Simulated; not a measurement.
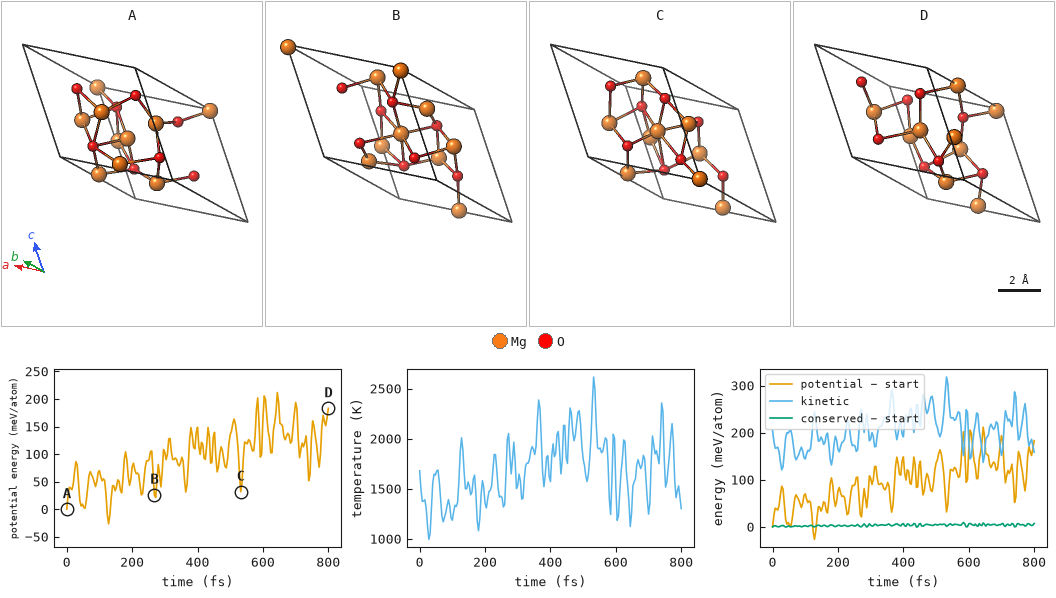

A Born-Oppenheimer molecular dynamics run of MgO with an interstitial Mg (17 atoms in the cell), 800 fs long. It starts from the last geometry of an earlier run, with fresh velocities. Frames (A at 0 fs, B at 268 fs, C at 532 fs, D at 800 fs) and the history of the run. A ball-and-stick model of the reduced simulation cell, seen from a free direction. Atoms that leave the cell re-enter on the other side. Bonds to atoms that aren't drawn are left out. Lengths and directions refer to the drawn axes.

Method: DFT LDA, scalar-relativistic, plane waves, PAW. Run with plane-wave cutoff 420 eV; k-point mesh 2 × 2 × 2; Fermi-Dirac smearing 0.02 eV; low-accuracy preset; Nosé-Hoover thermostat (NVT); set temperature 1680 K; time step 4 fs; thermostat time 200.0 fs.

Question: What do the frames and curves show?

Answer: Over the second half the temperature averages 1806 K (spread ±299 K). The potential energy in the second half lies on average 127 meV per atom above the first frame. In the second half of the run the atoms are, in the root-mean-square, this far from where they began (common drift taken out): Mg 0.61 Å, O 0.39 Å. Against the typical shortest distance between atoms in the first frame, about 1.8 Å these are large excursions, but over 800 fs one can't yet tell strong vibration from the start of diffusion. 2 of the 17 free atoms end more than three quarters of that spacing from the start. The conserved quantity stays between −0.35 and 9.5 meV per atom of its start. A straight-line fit has a slope that amounts to +3.8 meV per atom over 800 fs (1.9 % of the mean kinetic energy), its mean offset in the second half is 2.2 %, and the ripple about the line is 4.6 % of the kinetic energy's fluctuation. That is tolerable for a short run, though not tight (an offset or drift over 2 % of the kinetic energy, or a ripple over 7 %). The time step of 4 fs is long for the fastest vibrations here (lightest element oxygen).

Limits of the set-up: the k-point mesh may be coarse for a cell with partly filled bands; the program's low-accuracy preset was used; the periodic images lie only 5.7 Å apart, so the values are limited by the cell's size.

PAW datasets: the set soft_1.

Time and hardware: the LDA dynamics run behind this (17 atoms in its input) took 13 min of wall time on one thread of Arm Neoverse V2, with a peak memory of 0.42 GiB. Launch command: `dft run input.yaml --threads 1 --pin off --max-ram 3072MiB --backend cpu --events-out ev --progress --plain --runs-dir out`. The host was shared, so the time is rough. The program was a development build.
